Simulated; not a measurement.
**Al2Ru: a failed or faulty run and its cure**

System: Al2Ru (P-1, 9 atoms in the cell).
Method of the first run: DFT, LDA, plane waves, PAW, PAW set soft_1.

The structure derives from a Materials Project entry. Text and figures count atoms from 1; the logs count them from 0 in places.

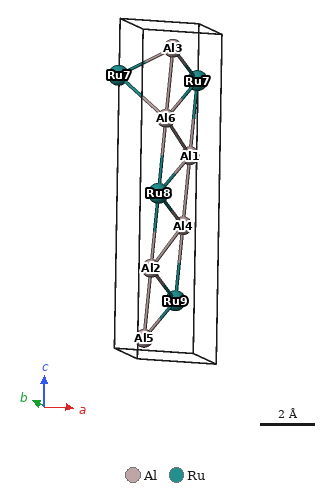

The input geometry (ball-and-stick view of the cell of the calculation, seen slightly off an axis; atoms are numbered from 1 in the order of the input).

**Input, the first run**
```yaml
crystal:
  lattice:
    - [-3.0989204128, 0.0, 0.0]
    - [0.0, -3.0989204128, 0.0]
    - [1.2912168387, 0.7747301032, 12.5259440023]
  atoms:
    - { symbol: Al, position: [0.8358600254, 0.7348560153, 0.6060240611] }
    - { symbol: Al, position: [0.1969711366, 0.1515226819, 0.2726907277] }
    - { symbol: Al, position: [0.4747489143, 0.3181893486, 0.9393573944] }
    - { symbol: Al, position: [0.7474788634, 0.6818273181, 0.3939092723] }
    - { symbol: Al, position: [0.1085899746, 0.0984939847, 0.0605759389] }
    - { symbol: Al, position: [0.3863677523, 0.2651606514, 0.7272426056] }
    - { symbol: Ru, position: [-0.0694416667, -0.208325, 0.8333] }
    - { symbol: Ru, position: [0.2916694444, 0.2083416667, 0.4999666667] }
    - { symbol: Ru, position: [0.6527805556, 0.6250083333, 0.1666333333] }
basis:
  ecutwfc: 420
kpoints:
  mp_grid: { grid: [13, 13, 3] }
hamiltonian:
  xc: lda
  pseudopotentials: { kind: paw, paw: { folder: soft_1 } }
scf:
  occupations: { method: gaussian, width: 0.15 }
  convergence: { dr2_threshold: 0.0 }
  max_iter: 50
output:
  forces: true
  eigenvalues: true
  stress: true
```

Launched with:
```bash
dft run input.yaml --threads 4 --pin off --max-ram 8192MiB --backend cpu --events-out ev --progress --plain --runs-dir out
```

Hardware: 4 threads of AMD EPYC (Zen 3), 32 GiB of memory available, shared host.

**Output (the first run)**
```
Error: invalid value for `scf.convergence.dr2_threshold`: must be finite and > 0; got 0 eV
```

### What should be changed in this input?

The input was spoiled on purpose: a threshold that can't be met (`scf.convergence.dr2_threshold`). The program refused the input: “invalid value for `scf.convergence.dr2_threshold`: must be finite and > 0; got 0 eV”

A run of the same system that converges differs from this input as follows (lines with − go, lines with + come):
```diff
-  convergence: { dr2_threshold: 0.0 }
-  max_iter: 50
```

**Output, shortened to warnings, some set-up lines, iterations and results (the second run)**
```
Warning: [file] the record states the generating functional pbe (its physics header spells it `PBE`), which answers neither for hamiltonian.xc's functional nor for the lda family's — results may be inconsistent (PPs are generated against a specific XC)
Warning: [file] the record states the generating functional pbe (its physics header spells it `PBE`), which answers neither for hamiltonian.xc's functional nor for the lda family's — results may be inconsistent (PPs are generated against a specific XC)
Basis set: ecut = 420 eV, 2365 PW (Γ)
Symmetry: 2 space group operations
k-points: 254 of 507
Initial density: superposition of atomic densities (chi_scale 0.1, normalization cell, long waves kept (reshape's long-wave potential 0.00 eV rms))
[...]
SCF iter   1: F=—  HF=-20362.115310 eV  |F-HF|=—  |Δ(HF+E_count)|=         —  Δρ=1.26e-1  dr2=2.61e1  ethr=3.10e-3  ⟨swp⟩=7.3  Hψ=45374  notcnv=0
SCF iter   2: F=—  HF=-20357.398651 eV  |F-HF|=—  |Δ(HF+E_count)|=    4.72e0  Δρ=4.68e-2  dr2=3.09e0  ethr=3.10e-3  ⟨swp⟩=2.8  Hψ=22759  notcnv=0  defer=653
SCF iter   3: F=—  HF=-20356.746501 eV  |F-HF|=—  |Δ(HF+E_count)|=   6.52e-1  Δρ=9.72e-3  dr2=8.44e-2  ethr=3.10e-3  ⟨swp⟩=2.0  Hψ=16048  notcnv=0  defer=659
SCF iter   4: F=—  HF=-20356.724407 eV  |F-HF|=—  |Δ(HF+E_count)|=   2.21e-2  Δρ=2.59e-3  dr2=8.80e-3  ethr=1.28e-4  ⟨swp⟩=2.9  Hψ=20007  notcnv=0  defer=520
SCF iter   5: F=—  HF=-20356.721756 eV  |F-HF|=—  |Δ(HF+E_count)|=   2.65e-3  Δρ=8.07e-4  dr2=1.27e-3  ethr=1.33e-5  ⟨swp⟩=2.6  Hψ=17026  notcnv=0  defer=520
SCF iter   6: F=—  HF=-20356.721549 eV  |F-HF|=—  |Δ(HF+E_count)|=   2.07e-4  Δρ=1.47e-4  dr2=1.38e-4  ethr=1.92e-6  ⟨swp⟩=2.3  Hψ=14188  notcnv=0  defer=520
SCF iter   7: F=—  HF=-20356.721536 eV  |F-HF|=—  |Δ(HF+E_count)|=   1.30e-5  Δρ=3.10e-5  dr2=2.17e-5  ethr=2.10e-7  ⟨swp⟩=1.1  Hψ=10294  notcnv=0  defer=520
SCF iter   8: F=—  HF=-20356.721536 eV  |F-HF|=—  |Δ(HF+E_count)|=   2.17e-7  Δρ=1.44e-5  dr2=1.61e-6  ethr=3.29e-8  ⟨swp⟩=1.4  Hψ=10572  notcnv=0  defer=520
SCF iter   9: F=-20356.721536 eV  HF=-20356.721536 eV  |F-HF|=1.22e-8  |Δ(HF+E_count)|=   1.33e-7  Δρ=4.04e-6  dr2=1.67e-8  ethr=1.52e-10  ⟨swp⟩=10.4  Hψ=46445  notcnv=0
SCF 1 converged in 9 iterations: F = -20356.721536 eV  dr2 = 1.67e-8
SCF converged after 9 iterations
Free energy (F): -20356.721536 eV
Harris-Foulkes:  -20356.721536 eV  (|F-HF|=1.22e-8)
Internal energy: -20356.701335 eV  (E = F + TS)
E sigma→0 (E₀):  -20356.711436 eV
Entropy (-TS):   -0.020201 eV (-2.245 meV/atom)
Fermi energy:    14.253010 eV
--- Per-component energies (eV) ---
  E_band       = -425.606637
  E_kinetic    = 1543.557300
  E_local      = -6422.269262  (includes V_loc(G=0)·N_el)
  E_nonlocal   = 1326.176996
  E_hartree    = 2430.194587
  E_xc         = -743.006297
  E_vxc        = -835.054826  (∫ρ·V_xc dr)
  E_paw        = -12823.017383  (= ΣΔE_a)
  E_vpaw       = -898.408510  (= ΣTr[D̂ρ^β])
  E_aug_tail   = 0.001809  (compensation charges beyond the density's cutoff)
  E_ewald      = -5670.388439
  E_core_change = 2.049353  (= ΣΔE_core)
  E_smearing   = -0.020201  (= −TS)
  E_closure    = -0.000000  (closes the sum)
  Σ components = -20356.721536   (vs F -20356.721536, Δ=0.00e0)
--- Forces (eV/Å), atoms counted from 1 ---
  atom   1  Al     0.01408513     0.03271650     0.02759535
  atom   2  Al     0.02749885     0.04612171    -0.11018977
  atom   3  Al    -2.13619702    -2.41123138    -3.13445173
  atom   4  Al    -0.01408513    -0.03271650    -0.02759535
  atom   5  Al     2.13619702     2.41123138     3.13445173
  atom   6  Al    -0.02749885    -0.04612171     0.11018977
  atom   7  Ru    -0.21607175    -0.76496534    -0.37044100
  atom   8  Ru     0.00000000     0.00000000     0.00000000
  atom   9  Ru     0.21607175     0.76496534     0.37044100
  max |Σ_I F_I| component: 2.22e-16 eV/Å
--- Stress (GPa, compression-positive) ---
        4.386819       0.978898       5.362484
        0.978898      -0.696953       8.506906
        5.362484       8.506906       6.733739
  P = ⅓ Tr σ = 3.4745 GPa (34.745 kbar)
```

**The two runs side by side**

```tsv
quantity	the first run	the second run
outcome	refused	converged
free energy per atom (eV)	–	−2261.8579
gap on the mesh (eV)	–	0.00
pressure (GPa)	–	3.47
volume per atom (Å³)	–	13.37
largest force (eV/Å)	–	4.495
SCF iterations	–	9
irreducible k-points	–	254
plane waves at Γ	–	2365
```

Notes on the second run: The program warns: the PAW datasets were made with another functional.
